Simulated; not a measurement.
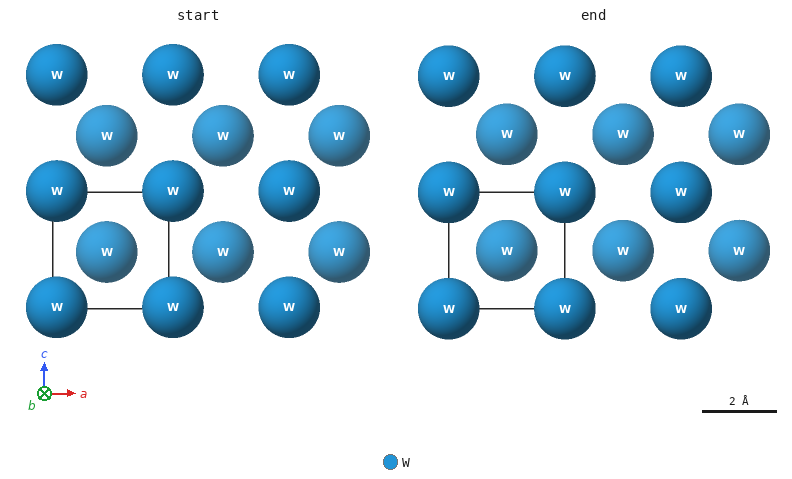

The structure of solid W (set up in P-1) before (left) and after (right) a relaxation, at one scale.

Style: spheres-only. Shown: the cell of the calculation, repeated 3 × 1 × 2 with one cell outlined, along the b axis.

Case: all atoms moved at random, sigma 0.1 Å for each component; relaxed back.

The calculation used DFT PBEsol, scalar-relativistic, plane waves, PAW.

Input file:
```yaml
crystal:
  lattice:
    - [0.0, -3.1543602775, 0.0]
    - [-3.1543602775, 0.0, 0.0]
    - [0.0, 0.0, -3.1543602775]
  atoms:
    - { symbol: W, position: [0.4650129711, 0.5048574477, 0.487974564] }
    - { symbol: W, position: [0.0349870289, -0.0048574477, 0.012025436] }
basis:
  ecutwfc: 420
kpoints:
  mp_grid: { grid: [10, 10, 10] }
hamiltonian:
  xc: pbesol
scf:
  occupations: { method: gaussian, width: 0.15 }
output:
  forces: true
  stress: true
  eigenvalues: true
relax:
  adjacent_minimum: "off"
  f_tol: 0.01
  max_steps: 80
  cell: { stress_tol: 0.1 }
```

Command:
```bash
dft run input.yaml --threads 1 --pin off --max-ram 2560MiB --backend cpu --events-out ev --progress --plain --runs-dir out
```

Describe what moved and what it gained.

Answer. The largest moves, 0.12 Å, are those of W1 and W2. W1 goes roughly along [3 0 1]. The cell stays as it was. Among the contacts that change: W1–W2 2.924 → 2.732 Å, W1–W2 (another image) 2.547 → 2.732 Å, W1–W2 (another image) 2.891 → 2.732 Å, W1–W2 (another image) 2.584 → 2.732 Å. The space group (tolerance 0.01 Å) goes from P-1 (No. 2) to Im-3m (No. 229). The energy falls by 0.303 eV per cell of the calculation in 4 accepted moves (5 points after the start). Largest force component: 2.4 eV/Å at the start, 0.00018 eV/Å at the end. Pressure: 5.72 GPa at the start and 0.01 GPa at the end. The SCF was repeated once at an unchanged geometry on a basis and grid sized afresh for the cell, which shifted the energy by less than 0.05 meV per cell of the calculation at most.

Cost: the PBEsol cell relaxation behind this (2 atoms in its input) took 85 s of wall time on one thread of Arm Neoverse V2, with a peak memory of 0.51 GiB. The host was shared with other jobs. The program was a development build.
